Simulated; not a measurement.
**Run report: Ga6HN6, geometry relaxation (part 2 of 3)**

Continued. System: Ga6HN6 (slab, 26 atoms in the cell). Method: DFT PBE+D3(BJ), scalar-relativistic, plane waves, PAW, no spin polarisation; cutoff 420 eV, 3×3×1 k-mesh, Gaussian smearing of 0.05 eV. The structure derives from an entry of the Crystallography Open Database. The input holds or restrains some coordinates. It belongs to a series of runs on one base structure; here: 1 H2 a cell, tilted, over a bridge N-N site.

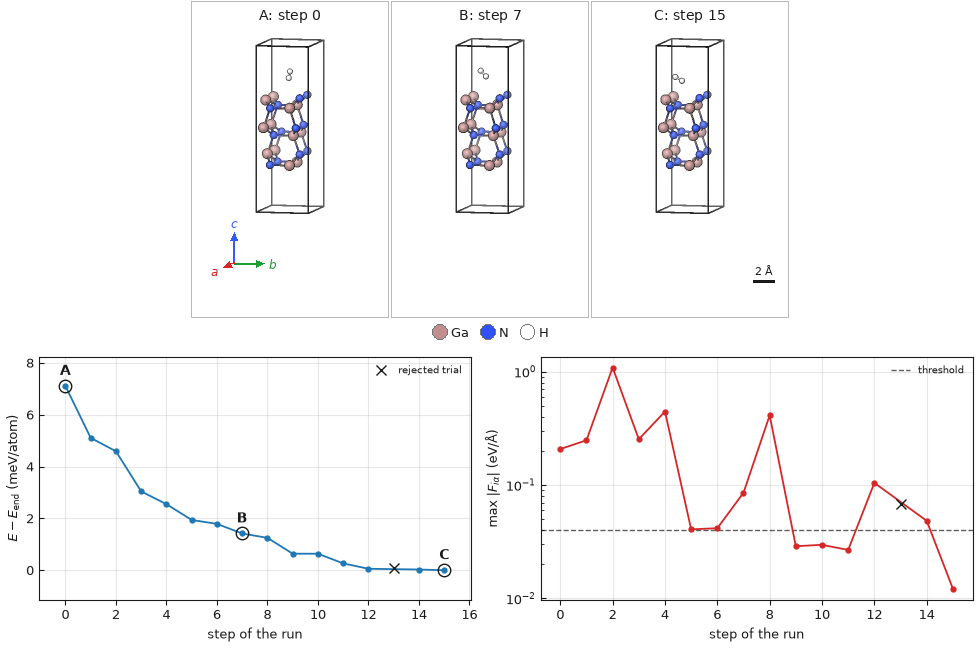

Frames of the restrained relaxation (ball-and-stick view of the cell of the calculation, with the vacuum cut short (origin shifted), seen slightly off an axis) above the curves, on which the letters mark them (the first geometry is step 0 here and step 1 in the log).

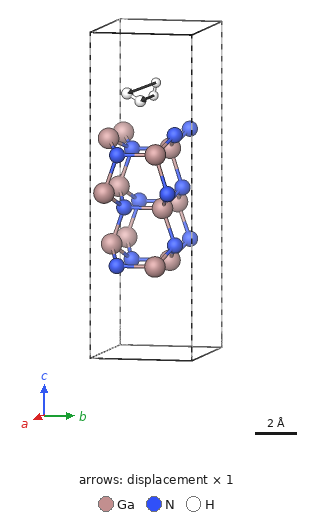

Start (faint) and end (solid) with the displacements as black arrows, at true length (ball-and-stick view of the cell of the calculation, with the vacuum cut short (origin shifted), seen slightly off an axis). Over 15 geometry steps the energy falls by 7.1 meV per atom. Largest force component left free by the constraints: 0.21 eV/Å at the start, 0.012 eV/Å at the end. The line search rejected the trial step at point 13 (counted from 0) and went back. The atom that moves furthest is H26 (1.54 Å). Largest moves by element: H 1.54 Å, Ga 0.03 Å, N 0.02 Å. The cell stays as it was. Among the contacts that change: H25–H26 0.750 → 0.767 Å, N15–Ga17 2.050 → 2.044 Å, Ga13–N19 2.035 → 2.030 Å. (Atoms are counted from 1 in the order of the input.)

```
SCF converged after 8 iterations
Free energy (F): -50043.844192 eV
Harris-Foulkes:  -50043.844192 eV  (|F-HF|=1.36e-8)
Internal energy: -50043.844192 eV  (E = F + TS)
E sigma→0 (E₀):  -50043.844192 eV
Fermi energy:    0.365993 eV
Dipole field:    D = 0.006357 V/Å  (p = 0.029413 e·Å, saw-weighted, corrected)
Work function:   Φ+ = 4.5352 eV   Φ− = 4.6950 eV
Levels:          The Fermi level and band energies are counted from a zero that moves with the ramp; work functions are not
--- Per-component energies (eV) ---
  E_band       = -2247.103509
  E_kinetic    = 2973.265468
  E_local      = -272586.170496  (includes V_loc(G=0)·N_el)
  E_nonlocal   = 5690.154485
  E_hartree    = 134265.811901
  E_xc         = -1556.659226
  E_vxc        = -1622.541364  (∫ρ·V_xc dr)
  E_paw        = -25435.898338  (= ΣΔE_a)
  E_vpaw       = -5235.168043  (= ΣTr[D̂ρ^β])
  E_aug_tail   = -0.002023  (compensation charges beyond the density's cutoff)
  E_efield     = 0.000093  (sawtooth field / dipole correction)
  E_vefield    = 1.737483  (∫n·V_field dr)
  E_ewald      = 106610.276644
  E_disp       = -4.622701  (pairwise vdW)
  E_smearing   = -0.000000  (= −TS)
  E_closure    = 0.000000  (closes the sum)
  Σ components = -50043.844192   (vs F -50043.844192, Δ=0.00e0)
--- Forces (eV/Å), atoms counted from 1 ---
  atom   1  Ga     0.00044252    -2.00718358     1.47549312
  atom   2  Ga    -0.00045926    -2.00713668     1.47560977
  atom   3  N     -0.00008067     0.68036795     0.36880812
  atom   4  N      0.00013018     0.68032685     0.36892248
  atom   5  Ga    -0.00018894     1.09251239    -1.62604283
  atom   6  Ga     0.00025960     1.09303862    -1.62019221
  atom   7  N     -0.00004428     0.50962401    -1.18127268
  atom   8  N      0.00015755     0.51105985    -1.17885209
  atom   9  Ga    -0.00035908    -0.34989593     0.38505894
  atom  10  Ga     0.00075536    -0.34541174     0.40270152
  atom  11  N     -0.00074042     0.08317340     0.55376207
  atom  12  N      0.00158516     0.06800718     0.57669519
  atom  13  Ga    -0.00205995    -0.00410107     0.00832900
  atom  14  Ga     0.00248899    -0.00451438     0.00563063
  atom  15  N      0.00132926     0.00033936    -0.00195521
  atom  16  N     -0.00078359     0.00016079    -0.00169952
  atom  17  Ga    -0.00605441    -0.00881552     0.00469724
  atom  18  Ga     0.00724509    -0.00397784     0.00641565
  atom  19  N      0.00432418    -0.00169904     0.00212480
  atom  20  N     -0.00413030     0.00524283     0.00097746
  atom  21  Ga    -0.00398624     0.01125995    -0.00482997
  atom  22  Ga     0.00383890     0.00624257    -0.01220836
  atom  23  N      0.00296394    -0.00148093    -0.00068532
  atom  24  N     -0.00493965    -0.00888521    -0.00877078
  atom  25  H     -0.00238672    -0.00786705     0.00891903
  atom  26  H      0.00065262     0.00965539    -0.00762007
  max |Σ_I F_I| component: 4.22e-5 eV/Å
--- Band table (eV; the first three rows and the last of 5) ---
  k-point 0: bands = ["-16.3541", "-16.0341", "-15.8333", "-15.7553", "-15.7009", "-15.4901", "-15.4520", "-15.3381", "-15.3153", "-15.2264", "-14.7466", "-14.6690", "-14.3796", "-14.3695", "-14.3575", "-14.3452", "-14.3364", "-14.3178", "-14.2880", "-14.2879", "-14.2235", "-14.2218", "-14.2195", "-14.2117", "-14.1779", "-14.1604", "-14.0216", "-14.0151", "-14.0129", "-14.0121", "-13.9564", "-13.9345", "-13.9066", "-13.9059", "-13.8959", "-13.8456", "-13.8390", "-13.8139", "-13.8081", "-13.8060", "-13.7981", "-13.7863", "-13.7507", "-13.7364", "-13.7285", "-13.6865", "-13.6474", "-13.6018", "-13.4711", "-13.4609", "-13.4524", "-13.4055", "-13.3970", "-13.3587", "-13.3369", "-13.3100", "-13.2931", "-13.2417", "-13.2062", "-13.1701", "-13.1221", "-13.1157", "-12.6628", "-12.6237", "-12.5788", "-12.2127", "-11.9094", "-11.8970", "-11.8160", "-11.6422", "-11.4641", "-11.3699", "-7.2730", "-6.7812", "-6.5070", "-6.4889", "-6.4784", "-6.2677", "-6.0188", "-6.0139", "-5.3325", "-4.9805", "-4.8637", "-4.7725", "-4.7277", "-4.5453", "-4.0223", "-3.8810", "-3.8347", "-3.2870", "-3.0852", "-2.9287", "-2.7078", "-2.6927", "-2.5642", "-2.5086", "-1.8608", "-1.8424", "-1.8306", "-1.8176", "-1.4255", "-1.1923", "-0.9105", "-0.8278", "-0.7372", "-0.5647", "-0.4613", "-0.2787", "-0.0134", "0.7454", "1.9380", "2.0243", "3.0336", "3.6970", "4.3284", "4.3466", "4.5898", "4.9790", "5.0530", "5.1149", "5.1807", "5.2101", "5.3155", "5.5392", "5.6339", "5.6955", "5.7160", "6.0098", "6.1873", "6.4419", "6.4529", "6.4868", "6.8049", "7.2879", "7.5154"]
  k-point 1: bands = ["-16.1606", "-15.9293", "-15.8059", "-15.7065", "-15.6666", "-15.4847", "-15.4763", "-15.3083", "-15.2993", "-15.2065", "-14.6783", "-14.6316", "-14.3728", "-14.3703", "-14.3630", "-14.3544", "-14.3343", "-14.3064", "-14.2982", "-14.2955", "-14.2246", "-14.2217", "-14.2129", "-14.2075", "-14.1806", "-14.1571", "-14.0084", "-13.9966", "-13.9933", "-13.9844", "-13.9665", "-13.9570", "-13.9426", "-13.9091", "-13.9043", "-13.8463", "-13.8407", "-13.8196", "-13.8144", "-13.7994", "-13.7952", "-13.7904", "-13.7443", "-13.7230", "-13.7064", "-13.6941", "-13.5961", "-13.5494", "-13.4734", "-13.4660", "-13.4561", "-13.3973", "-13.3829", "-13.3540", "-13.3052", "-13.2983", "-13.2861", "-13.2451", "-13.2099", "-13.1737", "-13.1230", "-13.1175", "-12.9601", "-12.6197", "-12.5640", "-12.4737", "-12.3054", "-12.1018", "-12.0773", "-11.8538", "-11.6757", "-11.3514", "-7.1483", "-6.8895", "-6.7514", "-6.6093", "-6.5727", "-6.2045", "-6.1648", "-5.8239", "-5.7367", "-5.5979", "-5.1838", "-3.8582", "-3.6707", "-3.5105", "-3.3390", "-3.2080", "-3.1671", "-3.1316", "-2.7416", "-2.6939", "-2.5986", "-2.4867", "-2.2968", "-2.2944", "-2.0807", "-1.9617", "-1.8791", "-1.7471", "-1.6951", "-1.5441", "-1.4412", "-0.9174", "-0.8667", "-0.7791", "-0.3382", "-0.2590", "-0.2457", "1.4290", "1.8180", "2.5766", "2.9346", "3.7288", "4.1334", "4.2589", "4.3873", "4.3935", "4.6564", "4.9200", "5.0557", "5.2187", "5.3378", "5.4772", "5.7107", "5.7267", "5.9262", "6.1255", "6.4406", "6.8288", "6.8998", "6.9470", "7.0875", "7.1448", "7.1841"]
  k-point 2: bands = ["-16.2043", "-15.9447", "-15.9369", "-15.8026", "-15.6404", "-15.5341", "-15.4179", "-15.3622", "-15.2924", "-15.2487", "-14.7201", "-14.6819", "-14.3983", "-14.3906", "-14.3868", "-14.3604", "-14.3179", "-14.2728", "-14.2605", "-14.2601", "-14.2568", "-14.2351", "-14.2181", "-14.2014", "-14.1360", "-14.1151", "-14.0442", "-14.0296", "-14.0215", "-13.9699", "-13.9447", "-13.9233", "-13.9172", "-13.9085", "-13.8882", "-13.8727", "-13.8480", "-13.8303", "-13.8265", "-13.7807", "-13.7792", "-13.7616", "-13.7589", "-13.7299", "-13.7293", "-13.6994", "-13.6962", "-13.5853", "-13.5559", "-13.4789", "-13.4752", "-13.4400", "-13.3719", "-13.3674", "-13.3219", "-13.3195", "-13.3121", "-13.2201", "-13.2024", "-13.1775", "-13.1573", "-13.1371", "-13.1145", "-12.8466", "-12.4845", "-12.1146", "-12.0760", "-11.8122", "-11.6874", "-11.5636", "-11.3709", "-11.3171", "-7.0012", "-6.6238", "-6.4180", "-6.2626", "-6.2259", "-6.0511", "-5.9426", "-5.4734", "-5.2781", "-4.9930", "-4.8089", "-4.7171", "-4.6929", "-4.2580", "-4.1788", "-4.0118", "-3.8082", "-3.6117", "-3.4112", "-3.2548", "-3.0839", "-2.8911", "-2.6782", "-2.3502", "-2.1537", "-2.1183", "-2.0088", "-1.7588", "-1.6539", "-1.4288", "-1.3784", "-1.0163", "-0.9734", "-0.7844", "-0.6301", "-0.3960", "-0.2367", "1.3344", "1.7578", "2.4590", "3.0987", "3.9694", "4.4575", "4.8166", "4.9832", "5.0591", "5.1753", "5.4400", "5.5051", "5.7077", "5.7578", "5.8485", "5.9211", "6.1391", "6.2923", "6.3442", "6.4194", "6.5433", "6.6464", "6.7046", "6.9175", "7.1221", "7.2063"]
  k-point 4: bands = ["-16.0504", "-15.8712", "-15.8565", "-15.7450", "-15.6092", "-15.5130", "-15.4319", "-15.3438", "-15.2709", "-15.2249", "-14.6611", "-14.6389", "-14.3951", "-14.3884", "-14.3871", "-14.3610", "-14.3282", "-14.2755", "-14.2671", "-14.2658", "-14.2563", "-14.2406", "-14.2166", "-14.2018", "-14.1300", "-14.1104", "-14.0323", "-14.0179", "-14.0139", "-13.9803", "-13.9434", "-13.9333", "-13.9228", "-13.8983", "-13.8757", "-13.8735", "-13.8583", "-13.8423", "-13.8239", "-13.7910", "-13.7872", "-13.7584", "-13.7538", "-13.7424", "-13.7254", "-13.6575", "-13.6398", "-13.5357", "-13.5233", "-13.4842", "-13.4618", "-13.4026", "-13.3681", "-13.3644", "-13.3258", "-13.3234", "-13.2912", "-13.1940", "-13.1703", "-13.1559", "-13.1440", "-13.0959", "-13.0608", "-12.7944", "-12.7240", "-12.4946", "-12.3436", "-12.2019", "-12.1173", "-11.7548", "-11.7074", "-11.4666", "-6.8613", "-6.5001", "-6.3927", "-6.2947", "-6.0029", "-5.8584", "-5.8127", "-5.6785", "-5.5229", "-5.2523", "-4.9225", "-4.4571", "-4.2473", "-3.6670", "-3.5950", "-3.5528", "-3.4991", "-3.2006", "-3.0202", "-2.9282", "-2.7649", "-2.7290", "-2.7062", "-2.4262", "-2.3522", "-2.0303", "-1.8722", "-1.7867", "-1.6364", "-1.6300", "-1.5743", "-1.4030", "-1.0709", "-0.8339", "-0.6861", "-0.2662", "-0.2614", "1.5856", "1.7570", "2.7749", "3.2042", "4.1574", "4.2455", "4.7253", "4.7933", "5.0217", "5.1792", "5.3508", "5.4603", "5.5941", "5.7492", "5.9507", "6.0824", "6.2149", "6.3115", "6.4589", "6.5525", "6.6738", "6.8275", "6.8820", "6.9629", "7.0697", "7.1838"]
--- Relaxed structure (16 steps of the walk, 15 accepted, 0 SCFs on fresh bases) ---
  F+E_penalty+E_count = -50043.84419236 eV   max|allowed force component| = 1.221e-2 eV/Å
  atoms:
    - { symbol: Ga, position: [0.5, 0.000811033, 0.31819547750000005] }
    - { symbol: Ga, position: [0.0, 0.000811033, 0.31819547750000005] }
    - { symbol: N, position: [0.5, 0.624188967, 0.31819547750000005] }
    - { symbol: N, position: [0.0, 0.624188967, 0.31819547750000005] }
    - { symbol: Ga, position: [0.75, 0.500811033, 0.3548980634] }
    - { symbol: Ga, position: [0.25, 0.500811033, 0.3548980634] }
    - { symbol: N, position: [0.75, 0.124188967, 0.3548980634] }
    - { symbol: N, position: [0.25, 0.124188967, 0.3548980634] }
    - { symbol: Ga, position: [0.75, 0.000811033, 0.4283032352] }
    - { symbol: Ga, position: [0.25, 0.000811033, 0.4283032352] }
    - { symbol: N, position: [0.75, 0.624188967, 0.4283032352] }
    - { symbol: N, position: [0.25, 0.624188967, 0.4283032352] }
    - { symbol: Ga, position: [-0.00018092619244166786, 0.49895379576237103, 0.46290377319995557] }
    - { symbol: Ga, position: [0.5001870907962814, 0.49893642482014994, 0.4629108684362085] }
    - { symbol: N, position: [-0.0001299094360721233, 0.12321255407356298, 0.46405968468786307] }
    - { symbol: N, position: [0.500134002134878, 0.12318843543494232, 0.4640680485853021] }
    - { symbol: Ga, position: [-0.0001680677878321739, 0.004226546030039352, 0.5415340710981509] }
    - { symbol: Ga, position: [0.5002608645095822, 0.0041473866437163, 0.5415503221789534] }
    - { symbol: N, position: [-0.000481153069680561, 0.6282711960205684, 0.5390845524860114] }
    - { symbol: N, position: [0.5005726378730101, 0.6281869081740732, 0.5390979829133936] }
    - { symbol: Ga, position: [0.2500488433456739, 0.4693987037364787, 0.56379028310885] }
    - { symbol: Ga, position: [0.7500442917047133, 0.47024319421222144, 0.5651614444003126] }
    - { symbol: N, position: [0.2500232616384748, 0.12235301720787048, 0.574259599653231] }
    - { symbol: N, position: [0.7500850297690616, 0.1215977021016198, 0.574886031515282] }
    - { symbol: H, position: [0.7511075520801376, 0.7826235004468258, 0.6410281595238819] }
    - { symbol: H, position: [0.7507865344368378, 0.6531786106104931, 0.6555910238659007] }
```

Trajectory as extended XYZ (Å, eV, eV/Å), 9 of the 16 frames kept, from step=1 to step=16:
```
26
Lattice="6.3931 0.0000 0.0000 0.0000 5.2086 0.0000 0.0000 0.0000 25.1418" Properties=species:S:1:pos:R:3:forces:R:3 step=1 energy=-50043.65935
Ga    3.1966    0.0042    8.0000   -0.0009  -2.0030   1.4807
Ga    0.0000    0.0042    8.0000    0.0008  -2.0029   1.4809
N     3.1966    3.2511    8.0000    0.0001   0.6792   0.3693
N     0.0000    3.2511    8.0000   -0.0001   0.6793   0.3697
Ga    4.7948    2.6085    8.9228   -0.0001   1.0867  -1.6283
Ga    1.5983    2.6085    8.9228    0.0001   1.0859  -1.6286
N     4.7948    0.6468    8.9228    0.0001   0.5090  -1.1926
N     1.5983    0.6468    8.9228    0.0002   0.5092  -1.1953
Ga    4.7948    0.0042   10.7683    0.0021  -0.3440   0.4016
Ga    1.5983    0.0042   10.7683   -0.0022  -0.3431   0.3987
N     4.7948    3.2511   10.7683   -0.0014   0.0737   0.5822
N     1.5983    3.2511   10.7683    0.0017   0.0710   0.5840
Ga    0.0000    2.5968   11.6373   -0.0041  -0.0077  -0.0127
Ga    3.1966    2.5968   11.6373    0.0043  -0.0070  -0.0205
N     0.0000    0.6409   11.6655    0.0074   0.0021   0.0069
N     3.1966    0.6409   11.6655   -0.0040   0.0033   0.0165
Ga    0.0000    0.0225   13.6205   -0.0095   0.0075  -0.0197
Ga    3.1966    0.0225   13.6205   -0.0176   0.0330  -0.1068
N     0.0000    3.2756   13.5560    0.0006   0.0091   0.0186
N     3.1966    3.2756   13.5560    0.0004   0.0217   0.0236
Ga    1.5983    2.4462   14.1829   -0.0056   0.0040   0.0098
Ga    4.7948    2.4462   14.1829    0.0125  -0.0372  -0.0228
N     1.5983    0.6394   14.4377    0.0107  -0.0100   0.0054
N     4.7948    0.6394   14.4377    0.0469   0.1167  -0.2079
H     3.9957    4.5618   16.3177    0.0023   0.0354   0.0808
H     4.2451    4.7479   17.0001   -0.0446  -0.1705   0.2063
```

The PBE+D3(BJ) relaxation behind this (26 atoms in its input) took 7.2 min on 4 threads of Intel Xeon Platinum 8259CL (Skylake/Cascade Lake), with a peak memory of 2.4 GiB. Launch command: `dft run input.yaml --threads 4 --pin off --max-ram 10240MiB --backend cpu --events-out ev --progress --plain --runs-dir out`. The host was shared, and the program was a development build.
